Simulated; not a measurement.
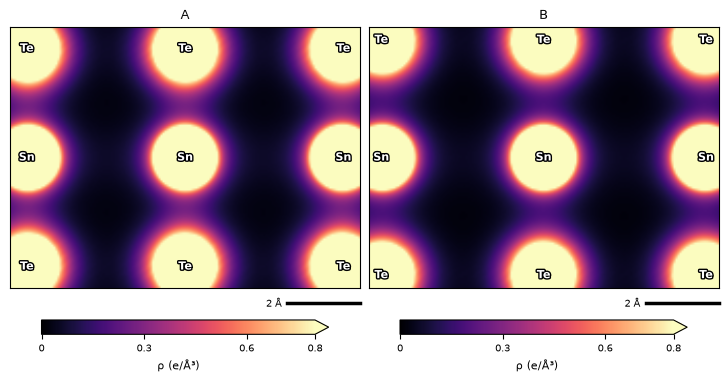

SnTe. The valence electron density of two cells that differ in size and shape, on the (011̄) plane of each (indices in the axes of the calculation cell), at one length scale and on one colour scale; one has 28.4 and the other 32.2 Å³ an atom.

Space group I4/mmm.

The calculation used DFT PBE, scalar-relativistic, plane waves, PAW.

The density is the valence pseudo-density of a PAW calculation; it isn't the true density close to the nuclei.

The larger cell:

```xyz
2
Lattice="0.0000 3.2354 3.0776 3.2354 0.0000 3.0776 3.2354 3.2354 0.0000" Properties=species:S:1:pos:R:3 pbc="T T T"
Sn    0.0000    0.0000    0.0000
Te    3.2354    3.2354    3.0776
```

The smaller cell: a = 4.354 Å, b = 4.354 Å, c = 4.241 Å, α = 60.86°, β = 60.86°, γ = 58.29°.

Question: Which panel shows the smaller cell, and what does the compression change?

Answer: Panel A is the smaller cell, by 12 % in volume. From the larger cell to the smaller, one Sn–Te contact goes from 3.24 to 3.00 Å, and the density at its midpoint from 0.2 to 0.28 e/Å³; the pressure goes from 1.2 to 9 GPa.

Of two timed runs behind this (PBE single point; inputs of 2 atoms), the shorter took 7.2 s of wall time and the longer 8.3 s, on one thread of Arm Neoverse V2. Launch command: `dft run input.yaml --threads 1 --pin off --max-ram 2560MiB --backend cpu --events-out ev --progress --plain --runs-dir out`. The hosts were shared, and the program was a development build.
